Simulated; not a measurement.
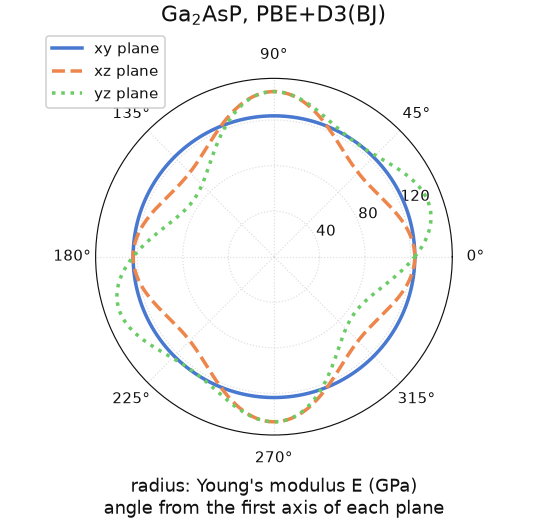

Figure. Young's modulus as a function of direction in the xy, xz and yz planes for Ga₂AsP, space group R3m (No. 160).

Over all directions E runs from 86 to 145 GPa, a ratio of 1.68. E is 124 GPa along x, 124 GPa along y and 145 GPa along z, and 91 GPa along the body diagonal x + y + z. The Hill averages are K = 76 GPa and G = 48 GPa; K/G = 1.59.

How it was computed, with an electronic-structure code: plane-wave DFT, no spin polarisation; elastic constants in Voigt order on the axes of the given cell. Level: PBE with D3(BJ).

```json
{"setting": "k mesh", "value": "6×6×6"}
{"setting": "occupations", "value": "fixed"}
{"setting": "potentials", "value": "built-in PAW"}
{"setting": "wave cutoff", "value": "420 eV"}
{"setting": "density cutoff", "value": "1680 eV"}
{"setting": "program settings", "value": "xc grid level 2, xc grid task forces"}
```

Starting cell:
```yaml
crystal:
  lattice:
    - [1.96511, 1.13456, 6.41726]
    - [-1.96511, 1.13456, 6.41726]
    - [0.00000, -2.26911, 6.41726]
  atoms:
    - { symbol: As, position: [0.87507, 0.87507, 0.87507] }
    - { symbol: Ga, position: [0.49751, 0.49751, 0.49751] }
    - { symbol: Ga, position: [0.00244, 0.00244, 0.00244] }
    - { symbol: P, position: [0.37498, 0.37498, 0.37498] }
```

Time and hardware: a run of the PBE+D3(BJ) elastic-constant calculation behind this (4 atoms in its input) took 98 s of wall time on 2 threads of Intel Xeon 6975P-C (Granite Rapids), with a peak memory of 0.58 GiB. Command: `dft run input.yaml --threads 2 --pin off --max-ram 5632MiB --backend cpu --events-out ev --progress --plain --runs-dir out`. The host was shared with other jobs. The program was a development build.
